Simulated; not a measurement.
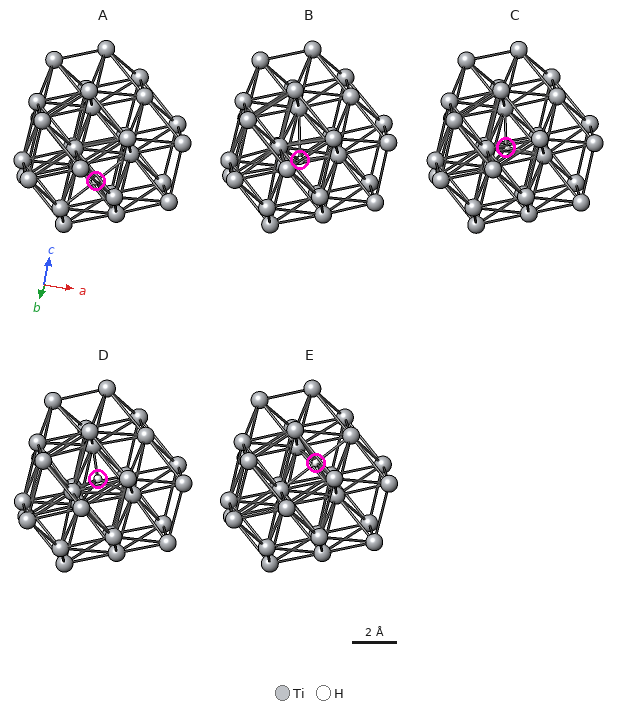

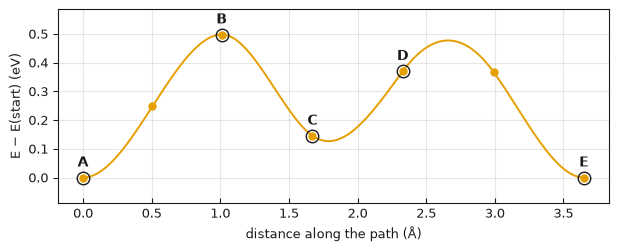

A nudged-elastic-band calculation for a defect cell of composition Ti₁₈H (19 atoms in the cell). Images are numbered from 0 (start) to 6 (end). Frames A to E are images 0, 2, 3, 4, 6. The picture is a ball-and-stick view of the atoms within 5.1 Å of the middle of the path, seen from a free direction. The moving atom is ringed, with any periodic copies. Bonds to atoms that aren't drawn are left out.

Computed with DFT PBEsol, scalar-relativistic, plane waves, PAW.

The input:
```yaml
crystal:
  lattice:
    - [4.3506528002, -2.5118505654, -4.5909904469]
    - [-4.3506528002, -2.5118505654, -4.5909904469]
    - [0.0, 5.0237011307, -4.5909904469]
  atoms:
    - { symbol: Ti, position: [0.1383075835, 0.4695220369, 0.1383148332] }
    - { symbol: Ti, position: [0.8039242286, 0.4733193358, 0.4733219929] }
    - { symbol: Ti, position: [0.4695239235, 0.1383088426, 0.1383141693] }
    - { symbol: Ti, position: [0.4733210829, 0.473325971, 0.8039158125] }
    - { symbol: Ti, position: [0.1383082496, 0.1383099492, 0.4695455122] }
    - { symbol: Ti, position: [0.8026810571, 0.8026787663, 0.1451058738] }
    - { symbol: Ti, position: [0.8026624616, 0.1451045752, 0.8026871792] }
    - { symbol: Ti, position: [0.473314138, 0.803932361, 0.4733204451] }
    - { symbol: Ti, position: [0.1450936122, 0.8026678067, 0.8026946901] }
    - { symbol: Ti, position: [0.1973388263, 0.1973315682, 0.8548741971] }
    - { symbol: Ti, position: [0.8549095639, 0.1973130818, 0.1973222694] }
    - { symbol: Ti, position: [0.5304693982, 0.8616918357, 0.8616851668] }
    - { symbol: Ti, position: [0.526687049, 0.1960883682, 0.5266648688] }
    - { symbol: Ti, position: [0.197318881, 0.8549051844, 0.1973200234] }
    - { symbol: Ti, position: [0.8616938728, 0.5304632681, 0.8616857777] }
    - { symbol: Ti, position: [0.8616917504, 0.8616900508, 0.5304730982] }
    - { symbol: Ti, position: [0.5266885325, 0.5266876759, 0.1960594658] }
    - { symbol: Ti, position: [0.1960852139, 0.5266875873, 0.5266669373] }
    - { symbol: H, position: [-7.3529e-06, -2.36747e-05, 4.14778e-05] }
basis:
  ecutwfc: 420
  xc_grid: 2
kpoints:
  mp_grid: { grid: [4, 4, 4], shift: [0.5, 0.5, 0.5] }
hamiltonian:
  xc: pbesol
scf:
  occupations: { method: gaussian, width: 0.1 }
output:
  forces: true
neb:
  images: 5
  f_tol: 0.05
  max_iterations: 70
  order_check: false
  final_atoms:
    - { symbol: Ti, position: [0.1450936122, 0.4693344734, 0.1360280234] }
    - { symbol: Ti, position: [0.8026810571, 0.4693454329, 0.4784392071] }
    - { symbol: Ti, position: [0.4733210829, 0.1399926376, 0.1372491459] }
    - { symbol: Ti, position: [0.473314138, 0.4705990276, 0.8066537784] }
    - { symbol: Ti, position: [0.1383075835, 0.1361887035, 0.4716481665] }
    - { symbol: Ti, position: [0.8026624616, 0.8117712419, 0.1360205125] }
    - { symbol: Ti, position: [0.8039242286, 0.1399860024, 0.8066553263] }
    - { symbol: Ti, position: [0.4695239235, 0.8049755092, 0.4716475026] }
    - { symbol: Ti, position: [0.1383082496, 0.8049766158, 0.8028788455] }
    - { symbol: Ti, position: [0.1960852139, 0.193354254, 0.8600002706] }
    - { symbol: Ti, position: [0.8616938728, 0.1971299348, 0.1950191111] }
    - { symbol: Ti, position: [0.526687049, 0.8627550349, 0.8599982021] }
    - { symbol: Ti, position: [0.5266885325, 0.1933543425, 0.5293927991] }
    - { symbol: Ti, position: [0.1973388263, 0.8639982349, 0.1882075304] }
    - { symbol: Ti, position: [0.8616917504, 0.5283567175, 0.8638064316] }
    - { symbol: Ti, position: [0.8549095639, 0.8639797485, 0.5306556028] }
    - { symbol: Ti, position: [0.5304693982, 0.5283585024, 0.1950185001] }
    - { symbol: Ti, position: [0.197318881, 0.5215718511, 0.5306533568] }
    - { symbol: H, position: [-7.3529e-06, -0.333357008, 0.3333748112] }
```

Launched with:
```bash
dft run input.yaml --threads 4 --pin off --max-ram 10240MiB --backend cpu --events-out ev --progress --plain --runs-dir out
```

### What happens along the path, and what is the barrier?

The barrier is about 0.50 eV in both directions, with image 2 at the top; the ends have the same energy. The profile has 2 maxima (images 2, 4) with a dip at image 3 (+0.15 eV), so the process runs in steps. The path has more than one stage, and so few images may leave a stage unresolved. The H atom travels furthest, 2.90 Å from end to end, along [0 −1 1], on a path that bends up to 0.93 Å away from the straight line. At the highest image its nearest neighbour (Ti) is 1.76 Å away, against 2.07 Å at the start, and the surrounding atoms stand up to 0.21 Å off the mean of their end positions. The band converged in 16 iterations. The largest component of the band force went from 3.7 to 0.039 eV/Å. The climbing image converged on the top of the path. Its curvatures weren't checked.

Limits of the set-up: the periodic images lie only 6.8 Å apart, so the values are limited by the cell's size.

The run took 38 min on 4 threads of Intel(R) Xeon(R) Platinum 8259CL CPU @ 2.50GHz (Skylake/Cascade Lake), on a shared host, peak memory 4.5 GiB.
